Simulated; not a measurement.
## Energy of GaSb along a shift of atoms along one path

System: GaSb (2 atoms in the cell).
Method: DFT r2SCAN, scalar-relativistic, plane waves, PAW, no spin polarisation.

The 7 runs differ only in the geometry, by a shift of atoms along one path in a fixed cell. The shift s is measured from run 4: Ga1 moves along the Cartesian direction (0.71, 0.71, 0.00). The structure derives from an entry of the Crystallography Open Database.

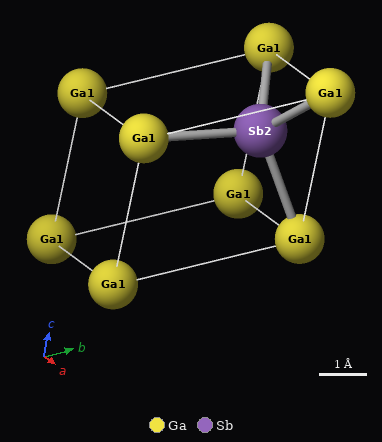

Figure 1. The structure of run 4 (ball-and-stick view of the cell of the calculation, seen slightly off an axis; atoms are numbered from 1 in the order of the input). An atom can appear more than once, as a periodic image.

### Input of run 4
```yaml
crystal:
  lattice:
    - [0.0, 3.059, 3.059]
    - [3.059, 0.0, 3.059]
    - [3.059, 3.059, 0.0]
  atoms:
    - { symbol: Ga, position: [0.0, 0.0, 0.0086683571] }
    - { symbol: Sb, position: [0.75, 0.75, 0.75] }
basis:
  ecutwfc: 500
kpoints:
  mp_grid: { grid: [10, 10, 10] }
hamiltonian:
  xc: r2scan
scf:
  occupations: { method: gaussian, width: 0.05 }
output:
  forces: true
  stress: true
  eigenvalues: true
```

Command:
```bash
dft run input.yaml --threads 1 --pin off --max-ram 2560MiB --backend cpu --events-out ev --progress --plain --runs-dir out
```

Run 6 differs from it as follows:
```diff
-    - { symbol: Ga, position: [0.0, 0.0, 0.0086683571] }
+    - { symbol: Ga, position: [0.0, 0.0, 0.0173367142] }
```

### Results, with one run withheld

| run | shift s of Ga1 (Å) | free energy per atom, from the lowest run given (meV) | pressure (GPa) | gap on the mesh (eV) | force along the path (eV/Å) |
| --- | --- | --- | --- | --- | --- |
| 1 | −0.1375 | 19.39 | 0.58 | 0.18 | 0.828 |
| 2 | −0.0875 | 3.88 | 0.43 | 0.31 | 0.413 |
| 3 | −0.0125 | 0.00 | 0.39 | 0.39 | −0.207 |
| 4 | 0.0000 | 1.61 | 0.41 | 0.35 | −0.310 |
| 5 | 0.0250 | 6.78 | 0.46 | 0.28 | −0.517 |
| 6 | 0.0375 | ? | ? | ? | ? |
| 7 | 0.0500 | 14.54 | 0.54 | 0.21 | −0.725 |

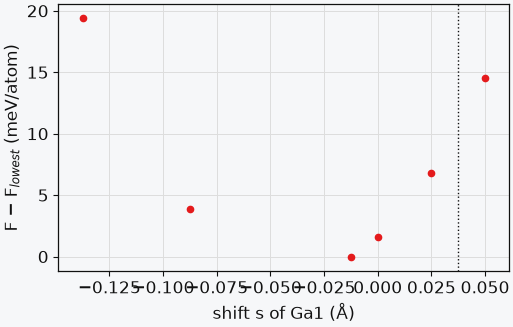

Figure 2. Free energy per atom of the runs given; the dotted line marks run 6.

Estimate the energy of run 6 from the others.

A cubic polynomial in the coordinate, fitted to the 6 runs given, misses them by under 0.01 meV per atom. With x = s + 0.0271, it reads F = −1.0709 + 42.926 x + 2068.5 x² + 8.9524 x³ (meV per atom). At run 6 it gives 10.34 meV per atom, and the run itself gives 10.34. The slope of the fit gives a force −dF/ds of −0.621 eV/Å along the path (summed over the atoms that move), and the printed forces give −0.621 eV/Å. The fit has its minimum at s = −0.0375 Å. The gap on the mesh lies between 0.18 eV (run 1) and 0.39 eV (run 3); run 6 has 0.24 eV. These are gaps of this functional on this mesh, which can miss the band edges; they aren't the measured gap.

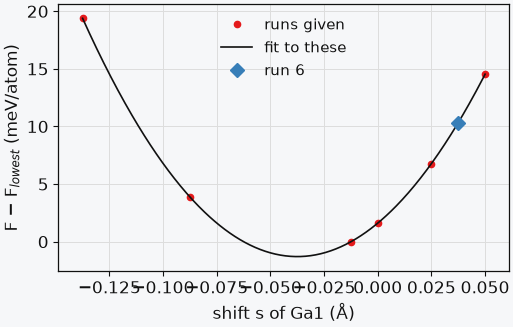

Figure 3. The fit and the withheld run.

### Output, shortened to warnings, some set-up lines, iterations and results (run 6)
```
Basis set: ecut = 500 eV, 1459 PW (Γ), exchange–correlation on 128×128×128 points (64 copies of the dense FFT grid, shifted against one another)
Symmetry: 2 space group operations
k-points: 282 of 1000 (time reversal used)
Initial density: superposition of atomic densities (neutral atoms: chi_scale 0, normalization atom), corrected by the library's trained network
[...]
SCF iter   1: F=—  HF=-10289.833326 eV  |F-HF|=—  |Δ(HF+E_count)|=         —  Δρ=7.63e-3  dr2=1.45e-2  dr2_τ=3.25e-3  ethr=1.77e-3  ⟨swp⟩=6.0  Hψ=26662  notcnv=0
SCF iter   2: F=—  HF=-10289.841423 eV  |F-HF|=—  |Δ(HF+E_count)|=   8.10e-3  Δρ=1.99e-3  dr2=1.94e-3  dr2_τ=3.83e-5  ethr=5.18e-5  ⟨swp⟩=2.0  Hψ=11002  notcnv=0
SCF iter   3: F=—  HF=-10289.840767 eV  |F-HF|=—  |Δ(HF+E_count)|=   6.56e-4  Δρ=1.60e-3  dr2=4.87e-4  dr2_τ=7.00e-6  ethr=6.93e-6  ⟨swp⟩=2.0  Hψ=7747  notcnv=0
SCF iter   4: F=—  HF=-10289.840989 eV  |F-HF|=—  |Δ(HF+E_count)|=   2.21e-4  Δρ=2.68e-4  dr2=1.49e-5  dr2_τ=5.73e-7  ethr=1.74e-6  ⟨swp⟩=2.8  Hψ=6361  notcnv=0
SCF iter   5: F=—  HF=-10289.840988 eV  |F-HF|=—  |Δ(HF+E_count)|=   7.75e-7  Δρ=2.77e-5  dr2=5.76e-7  dr2_τ=6.14e-9  ethr=5.33e-8  ⟨swp⟩=3.1  Hψ=8970  notcnv=0
SCF iter   6: F=-10289.840988 eV  HF=-10289.840988 eV  |F-HF|=3.11e-9  |Δ(HF+E_count)|=   1.22e-7  Δρ=7.12e-6  dr2=1.71e-8  dr2_τ=4.52e-10  ethr=3.57e-10  ⟨swp⟩=7.0  Hψ=24920 …
SCF 1 converged in 6 iterations: F = -10289.840988 eV  dr2 = 1.71e-8
SCF converged after 6 iterations
Free energy (F): -10289.840988 eV
Harris-Foulkes:  -10289.840988 eV  (|F-HF|=3.11e-9)
Internal energy: -10289.840988 eV  (E = F + TS)
E sigma→0 (E₀):  -10289.840988 eV
Entropy (-TS):   -0.000000 eV (-0.000 meV/atom)
Fermi energy:    7.866317 eV
--- Per-component energies (eV) ---
  E_band       = -279.782379
  E_kinetic    = 321.582908
  E_local      = -3917.913766  (includes V_loc(G=0)·N_el)
  E_nonlocal   = 790.225233
  E_hartree    = 1805.560666
  E_xc         = -189.342365
  E_vxc        = -161.785664  (∫ρ·V_xc dr)
  E_paw        = -6606.465534  (= ΣΔE_a)
  E_vpaw       = -933.074407  (= ΣTr[D̂ρ^β])
  E_aug_tail   = -0.000044  (compensation charges beyond the density's cutoff)
  E_vtau       = 10.069068  (kinetic-family band-sum trace: ∫τ·v_τ [+ j·A + Jᵃ·Aᵃ] dr)
  E_ewald      = -2493.341052
  E_core_change = -0.147033  (= ΣΔE_core)
  E_smearing   = -0.000000  (= −TS)
  E_closure    = 0.000000  (closes the sum)
  Σ components = -10289.840988   (vs F -10289.840988, Δ=0.00e0)
--- Forces (eV/Å), atoms counted from 1 ---
  atom   1  Ga    -0.43890452    -0.43890452     0.05895230
  atom   2  Sb     0.43889216     0.43889216    -0.05895245
  max |Σ_I F_I| component: 1.24e-5 eV/Å
--- Stress (GPa, compression-positive) ---
        0.469227       0.146826      -1.047436
        0.146826       0.469227      -1.047436
       -1.047436      -1.047436       0.544810
  P = ⅓ Tr σ = 0.4944 GPa (4.944 kbar)
```

Cost: 7 timed runs behind this (r2SCAN single point; inputs of 2 atoms) took 78 to 99 s of wall time each (median 92 s), on one thread of Intel Xeon at 2.5 GHz (Skylake/Cascade Lake). The hosts were shared, so the times are rough. The program was a development build.
